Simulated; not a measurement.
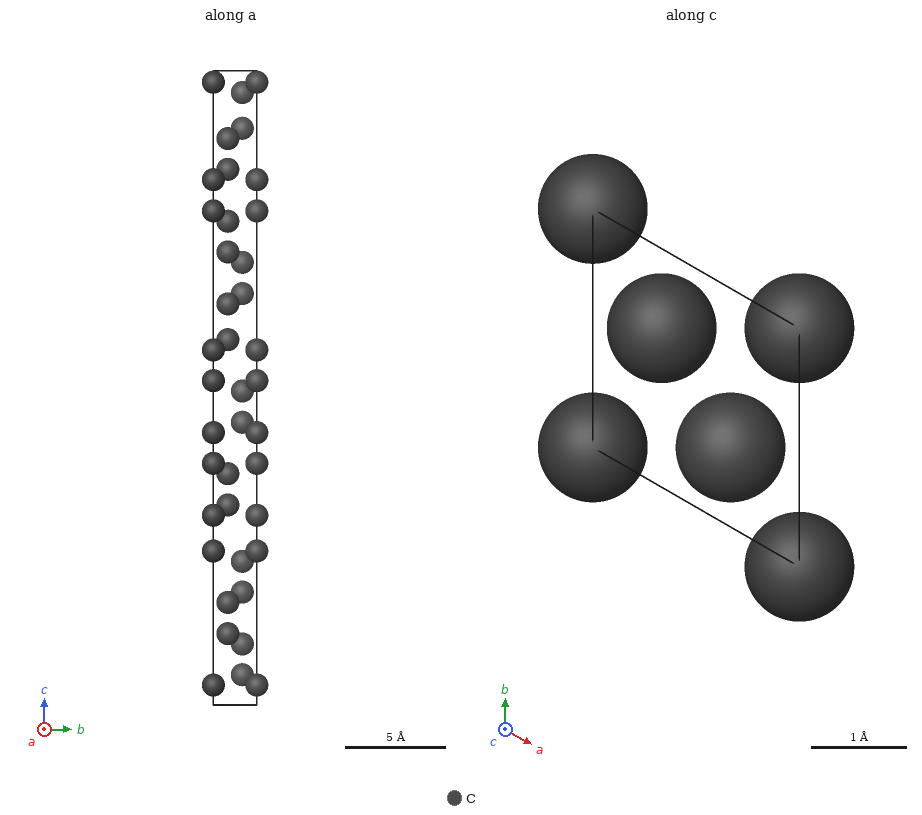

Spheres-only drawing of the structure, looking along the a axis and along the c axis. The frame is the conventional unit cell; atoms at its boundary are shown with their periodic copies.

C, space group R3m (No. 160), a = 2.51 Å, b = 2.51 Å, c = 31.76 Å, α = 90.00°, β = 90.00°, γ = 120.00°.

Run with DFT r2SCAN, scalar-relativistic, plane waves, PAW and these settings: plane-wave cutoff 500 eV, k-points about 0.29 Å⁻¹ apart, Gaussian smearing of 0.05 eV, no spin polarisation.

**What is the band gap, if any?**

An insulator at this level, with a gap of 4.48 eV on the k-mesh (the true edges may lie between mesh points, so the gap can be somewhat smaller).

**Which way would the volume go on relaxing?**

The computed pressure is -6.9 GPa (stretched: it would shrink). The stress isn't hydrostatic: its largest component is 19.0 GPa in size.

It goes back to an entry, possibly a prediction, of the Crystallography Open Database. The crystal was then opened or pressed together across a cut. It went into a calculation with the program.

At this level of theory the run's own cell isn't at rest (stretched, at -7 GPa and forces up to 2.0 eV/Å), so its distances can differ from those at equilibrium, the more so the softer the solid.

Timing: the r2SCAN single point behind this (10 atoms in its input) took 12 s of wall time on 2 threads of Intel Xeon Platinum 8375C (Ice Lake), with a peak memory of 0.54 GiB. Command: `dft run input.yaml --threads 2 --pin off --max-ram 5120MiB --backend cpu --events-out ev --progress --plain --runs-dir out`. The host was shared with other jobs. The program was a development build.
